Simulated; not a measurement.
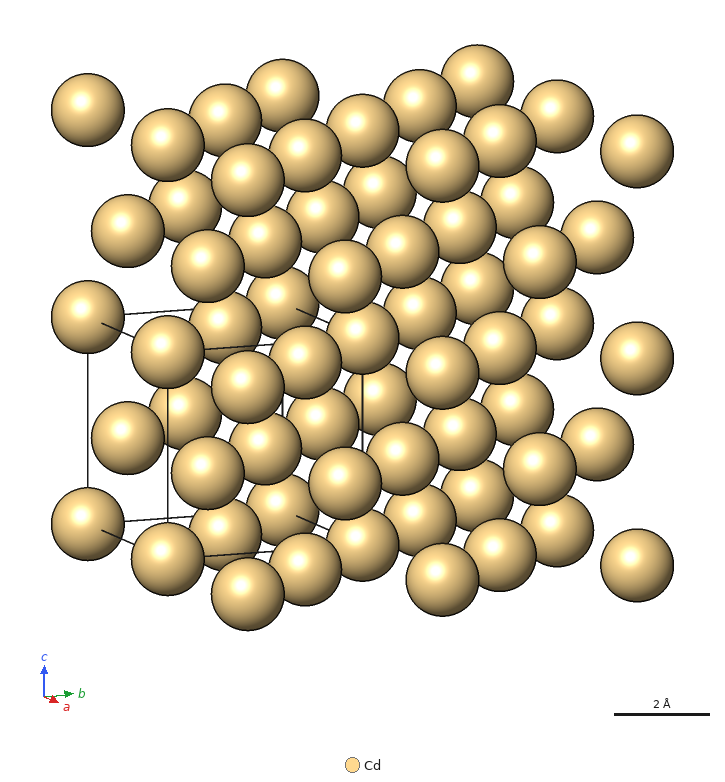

Fig. 1: The input geometry (spheres-only view of the cell 4 times as large as that of the calculation, set on its symmetry axes, repeated 2 × 2 × 2, seen slightly off an axis).

Run report: Cd, single-point calculation

The run: single-point calculation of Cd (Fm-3m, 1 atom in the cell). Method and program: DFT PBE, scalar-relativistic, plane waves, PAW, no spin polarisation.

The structure derives from a Materials Project entry.

Log:
```
Engine: dft, aarch64-unknown-linux-gnu
Pseudopotentials: kind: paw
Pseudopotential: Cd, paw, valence charge 20, recommended cutoff 420 eV (normal), Cd.paw
Functional definition: PBE
  parameter kappa = 0.804
  parameter beta = 0.06672455060314922
  exchange = pbe_x(kappa = kappa, mu = beta*pi^2/3)
  correlation = pbe_c(beta = beta)
Crystal: 1 atoms, lattice volume = 21.827 Å³
Basis set: ecut = 420 eV, 411 PW (Γ), exchange–correlation on 48×48×48 points (8 copies of the dense FFT grid, shifted against one another)
Bands: 14, of which v1, the nominal top of the filled ones, is band 10 counted from 1 (9 counted from 0)
Symmetry: 48 space group operations
Space group: Fm-3m (ITA 225), of the structure as read, at distance tolerance 2.8e-5 Å
k-points: 29 of 512
Non-local potential: Cd, projectors of the file, l = 0: 3, l = 1: 2, l = 2: 2, l = 3: 1
PAW form: soft (Blöchl's): semilocal exchange-correlation on the pseudo side does not see the compensation charge
PAW one-centre angular grid: Cd, 590 points (default); XC on 64 Gauss nodes
Initial density: superposition of atomic densities (neutral atoms: chi_scale 0, normalization atom), corrected by the library's trained network
Initial wavefunctions: pseudopotential atomic-orbital guess
Functional: x = pbe(κ = 0.804, μ = 0.2195149727645171), c = pbe(β = 0.06672455060314922)
SCF iter   1: F=—  HF=-8254.435500 eV  |F-HF|=—  |Δ(HF+E_count)|=         —  Δρ=6.66e-4  dr2=6.92e-5  ethr=1.77e-3  ⟨swp⟩=4.9  Hψ=2046  notcnv=0
preconditioner: auto → none  [insulator: Δε(μ)=0.165 eV  Ē_g=16.369 eV  σ=0.100 eV  W_gap=0.73  n_scr=8 (ndim 8)  ℏωp=27.5 eV  f_vac=0.000  D(μ)=0.71/eV (n_scr^D=0)  ε∞_Penn≈3.8]
SCF iter   2: F=—  HF=-8254.435672 eV  |F-HF|=—  |Δ(HF+E_count)|=   1.72e-4  Δρ=3.32e-4  dr2=1.25e-5  ethr=3.46e-7  ⟨swp⟩=2.7  Hψ=890  notcnv=0
SCF iter   3: F=—  HF=-8254.435687 eV  |F-HF|=—  |Δ(HF+E_count)|=   1.46e-5  Δρ=1.38e-4  dr2=3.23e-6  ethr=6.26e-8  ⟨swp⟩=2.1  Hψ=600  notcnv=0
iter 4 did not close the SCF: its close was put off for the readings that it lacked (scf_convergence_deferred on its scf_iter line)
SCF iter   4: F=-8254.435687 eV  HF=-8254.435687 eV  |F-HF|=1.51e-10  |Δ(HF+E_count)|=   6.25e-7  Δρ=8.65e-6  dr2=1.03e-8  ethr=1.62e-8  ⟨swp⟩=2.0  Hψ=575  notcnv=0
iter 5 did not close the SCF: its close was put off for the readings that it lacked (scf_convergence_deferred on its scf_iter line)
SCF iter   5: F=-8254.435687 eV  HF=-8254.435687 eV  |F-HF|=1.09e-9  |Δ(HF+E_count)|=   2.95e-9  Δρ=2.65e-6  dr2=1.13e-9  ethr=5.13e-11  ⟨swp⟩=2.0  Hψ=584  notcnv=0
SCF iter   6: F=-8254.435687 eV  HF=-8254.435687 eV  |F-HF|=3.27e-11  |Δ(HF+E_count)|=  4.11e-10  Δρ=5.01e-7  dr2=4.45e-11  ethr=5.64e-12  ⟨swp⟩=1.8  Hψ=1144  notcnv=0
SCF 1 converged in 6 iterations: F = -8254.435687 eV  dr2 = 4.45e-11
  greatest PAW one-centre occupation: 1.000 electrons in one spin orbital (limit 2), on the Cd atom at site 0 (counted from 0), in its partial waves of l = 0
```

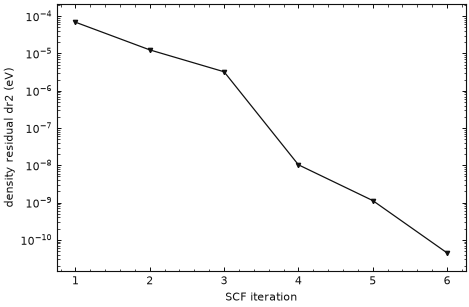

Fig. 2: Convergence of the self-consistent field: density residual dr2 against the SCF iteration. The residual falls at every step.

```
SCF converged after 6 iterations
Free energy (F): -8254.435687 eV
Harris-Foulkes:  -8254.435687 eV  (|F-HF|=3.27e-11)
Internal energy: -8254.432121 eV  (E = F + TS)
E sigma→0 (E₀):  -8254.433904 eV
Entropy (-TS):   -0.003567 eV (-3.567 meV/atom)
Fermi energy:    14.132999 eV
--- Per-component energies (eV) ---
  E_band       = -397.199277
  E_kinetic    = 504.991264
  E_local      = -2938.027932  (includes V_loc(G=0)·N_el)
  E_nonlocal   = 32.070640
  E_hartree    = 1382.215361
  E_xc         = -177.236078
  E_vxc        = -222.319228  (∫ρ·V_xc dr)
  E_paw        = -4082.073371  (= ΣΔE_a)
  E_vpaw       = -538.344290  (= ΣTr[D̂ρ^β])
  E_aug_tail   = 0.000012  (compensation charges beyond the density's cutoff)
  E_ewald      = -2976.372016
  E_smearing   = -0.003567  (= −TS)
  E_closure    = 0.000000  (closes the sum)
  Σ components = -8254.435687   (vs F -8254.435687, Δ=0.00e0)
--- Forces (eV/Å), atoms counted from 1 ---
  atom   1  Cd    -0.00000000    -0.00000000     0.00000000
  max |Σ_I F_I| component: 1.23e-31 eV/Å
--- Stress (GPa, compression-positive) ---
        2.299821      -0.000000      -0.000000
        0.000000       2.299821      -0.000000
       -0.000000      -0.000000       2.299821
  P = ⅓ Tr σ = 2.2998 GPa (22.998 kbar)
--- Band table (eV; the first three rows and the last of 29) ---
  k-point 0: bands = ["-88.5398", "-49.5728", "-49.5728", "-49.5728", "5.3085", "5.3085", "5.3085", "5.6542", "5.7632", "5.7632", "27.6251", "29.0988", "29.0988", "29.0988"]
  k-point 1: bands = ["-88.5394", "-49.5779", "-49.5736", "-49.5736", "5.2481", "5.3657", "5.3657", "5.7544", "5.7544", "6.0834", "25.2967", "27.9948", "28.6777", "28.6777"]
  k-point 2: bands = ["-88.5385", "-49.5901", "-49.5756", "-49.5756", "5.0664", "5.4075", "5.4075", "5.8388", "5.8388", "7.4113", "20.6567", "27.7657", "27.8694", "27.8694"]
  k-point 28: bands = ["-88.5363", "-49.5963", "-49.5963", "-49.5867", "5.0781", "5.3125", "5.3125", "5.8258", "6.2315", "16.4644", "16.5062", "16.5062", "18.2265", "31.9373"]
```

This output came from the following input.

Input file:
```yaml
crystal:
  lattice:
    - [0.0, 2.21814975, 2.21814975]
    - [2.21814975, 0.0, 2.21814975]
    - [2.21814975, 2.21814975, 0.0]
  atoms:
    - { symbol: Cd, position: [0.0, 0.0, 0.0] }
basis:
  ecutwfc: 420
kpoints:
  mp_grid: { grid: [8, 8, 8] }
hamiltonian:
  xc: pbe
scf:
  occupations: { method: gaussian, width: 0.1 }
output:
  forces: true
  stress: true
  eigenvalues: true
```

Launched with:
```bash
dft run input.yaml --threads 2 --pin off --max-ram 5120MiB --backend cpu --events-out ev --progress --plain --runs-dir out
```

Key numbers:

| quantity | value |
| --- | --- |
| outcome | converged |
| space group (tolerance 0.01 Å) | Fm-3m (225) |
| electrons treated | 20 |
| free energy | −8254.4357 eV |
| Fermi energy | 14.133 eV |
| gap on the k-point mesh | none (metallic) |
| pressure | 2.30 GPa |
| largest force (length of the vector) | under 0.001 eV/Å |
| hardware | 2 threads of Arm Neoverse V2, 24 GiB of memory available, shared host |
| peak memory | 0.25 GiB |

Timing: the PBE single point behind this took 0.37 s of wall time on 2 threads of Arm Neoverse V2. The machine was shared, and the program was a development build.
